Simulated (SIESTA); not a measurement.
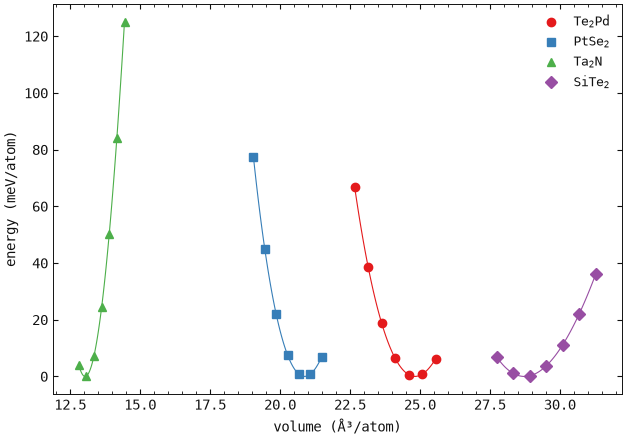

How it was computed, with SIESTA 5.4.2: DFT in numerical atomic orbitals with pseudopotentials, no spin polarisation; energies at scaled volumes of the given cell, shape and fractions fixed, counted from the fit's minimum, third-order Birch-Murnaghan fit. Level: LDA.

occupations Fermi–Dirac; smearing width 0.05 eV; potentials PseudoDojo 0.4 standard, converted to PSML, two zetas on semicore shells.

Caption: Energy against volume, with one curve for each compound, for PtSe₂, SiTe₂, Ta₂N and Te₂Pd (all in space group P-3m1 (No. 164)).

Settings that differ: Te2Pd: k mesh 8×8×5; PtSe2: k mesh 8×8×5; Ta2N: k mesh 10×10×6; SiTe2: k mesh 8×8×4.

The fitted equilibrium volumes, smallest first, are Ta₂N 13.032, PtSe₂ 20.874, Te₂Pd 24.821, SiTe₂ 28.736 Å³/atom. The fitted bulk moduli, smallest first, are SiTe₂ 60.2, Te₂Pd 95.9, PtSe₂ 129.7, Ta₂N 317.3 GPa.

Limits of the calculation: mulliken charges of long orbitals; short basis over semicore shells (PtSe2, Ta2N); spin-orbit coupling left out, heavy elements (PtSe2); the atomic fractions, and in a volume scan the shape, are frozen while scaling, which makes layered, chain and framework solids too stiff.

Wall time of the runs with 3 atoms in the input, where recorded: LDA single point (6 runs), 74 to 91 s each; LDA equation of state (4 runs), 8.1 to 21 min each. They ran on one thread of various AMD EPYC, Arm Neoverse and Intel Xeon processors. This isn't a like-for-like benchmark. The hosts were shared, so the times are rough.
